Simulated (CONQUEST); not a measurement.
**Energy of ScAl$_{3}$ along an even scaling of the cell**

System: ScAl$_{3}$ (Pm-3m, 4 atoms in the cell).
Method: Kohn-Sham DFT of a periodic cell, PBEsol, PseudoDojo NC PBEsol, no spin polarisation (CONQUEST 1.3).

The 7 runs differ only in the geometry, by an even scaling of the cell at fixed fractional positions. The structure derives from a Materials Project entry.

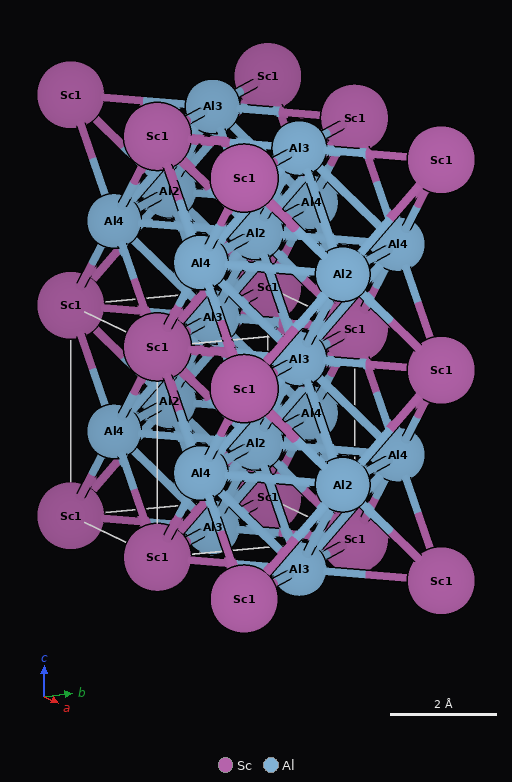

Figure 1. The structure of run 4 (ball-and-stick view of the cell of the calculation, repeated 2 × 1 × 2, seen slightly off an axis; atoms are numbered from 1 in the order of the input).

### Input of run 4
```
IO.Title ScAl3
IO.Coordinates coords.dat
IO.FractionalAtomicCoords T
IO.Iprint 2
IO.Iprint_init 1
General.NumberOfSpecies 2
General.PseudopotentialType hamann
AtomMove.TypeOfRun static
AtomMove.FullStress T
Grid.PointsAlongX 48
Grid.PointsAlongY 48
Grid.PointsAlongZ 48
DM.SolutionMethod diagon
Diag.MPMesh T
Diag.GammaCentred T
Diag.MPMeshX 5
Diag.MPMeshY 5
Diag.MPMeshZ 5
Diag.kT 0.00183747
minE.SCTolerance 1e-6
SC.MaxIters 100
IO.AtomChargeOutput T
%block ChemicalSpeciesLabel
1 44.960 Sc
2 26.980 Al
%endblock
```

Command:
```bash
OMP_NUM_THREADS=1 Conquest
```

Lattice vectors (Å) and fractional positions of run 4:
```
   4.087807    0.000000    0.000000
   0.000000    4.087807    0.000000
   0.000000    0.000000    4.087807
Sc  0.000000  0.000000  0.000000
Al  0.000000  0.500000  0.500000
Al  0.500000  0.500000  0.000000
Al  0.500000  0.000000  0.500000
```

Run 6 has the same physical settings and fractional positions; its lattice vectors (Å) are:
```
   4.141600    0.000000    0.000000
   0.000000    4.141600    0.000000
   0.000000    0.000000    4.141600
```

### Results, with one run withheld

```tsv
run	volume per atom (Å³)	free energy per atom, from the lowest run given (meV)	pressure (GPa)
1	16.052	17.61	5.70
2	16.394	7.77	3.54
3	16.735	1.97	1.83
4	17.077	0.00	0.02
5	17.419	1.75	−1.70
6	17.760	?	?
7	18.102	14.14	−4.29
```

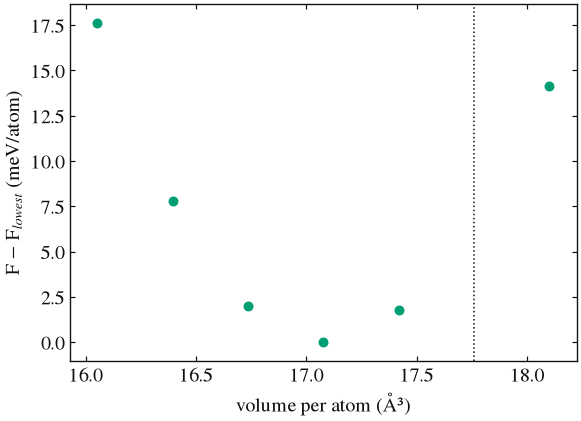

Figure 2. Free energy per atom of the runs given; the dotted line marks run 6.

What should run 6 give?

A cubic polynomial in V^(−2/3) (the Birch–Murnaghan form), fitted to the 6 runs given, misses them by at most 0.08 meV per atom. With x = V^(−2/3) − 0.15160 Å⁻², it reads F = 0.40192 + 742.04 x + 4.2939e+05 x² − 6.554e+05 x³ (meV per atom). At run 6 it gives 6.45 meV per atom, and the run itself gives 6.54. The slope of the fit gives a pressure −dF/dV of −2.94 GPa there, and the run prints −2.89 GPa. The two needn't agree exactly: the fit is approximate, and the printed stress carries an error of its own. The fit has its minimum at 17.087 Å³ per atom, where V d²F/dV² gives 81.6 GPa: the bulk modulus at this level, since symmetry fixes the shape and the positions.

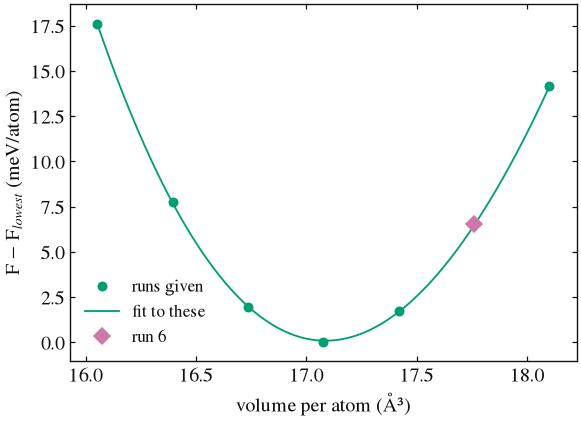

Figure 3. The fit and the withheld run.

### Some lines of the output (run 6)
```
[...]
          DFT Total Energy                 :       -55.327917410162897 Ha
          Free Energy (E-TS)               :       -55.328942236799506 Ha
          DFT Total Energy                 :       -55.327509039714172 Ha
          Free Energy (E-TS)               :       -55.328754683753928 Ha
          DFT Total Energy                 :       -55.328057438628434 Ha
          Free Energy (E-TS)               :       -55.328715679301887 Ha
          DFT Total Energy                 :       -55.328162902615389 Ha
          Free Energy (E-TS)               :       -55.328715787157634 Ha
          DFT Total Energy                 :       -55.328163251487659 Ha
          Free Energy (E-TS)               :       -55.328715924863495 Ha
          DFT Total Energy                 :       -55.328163298266560 Ha
      | Free Energy as E-TS      =       -55.328715924863495 Ha
      |* DFT total energy        =       -55.328163298266560 Ha
    force: Average pressure:     -2.88730503 GPa
```

Notes: With a small basis of atomic orbitals these values can differ much from converged plane-wave results.

Cost: 7 timed runs behind this (PBEsol equation of state) needed 2.9 to 3.3 min of wall time each (median 3 min), on one thread of AMD EPYC (Zen 3). The hosts were shared with other jobs, which can slow a run.
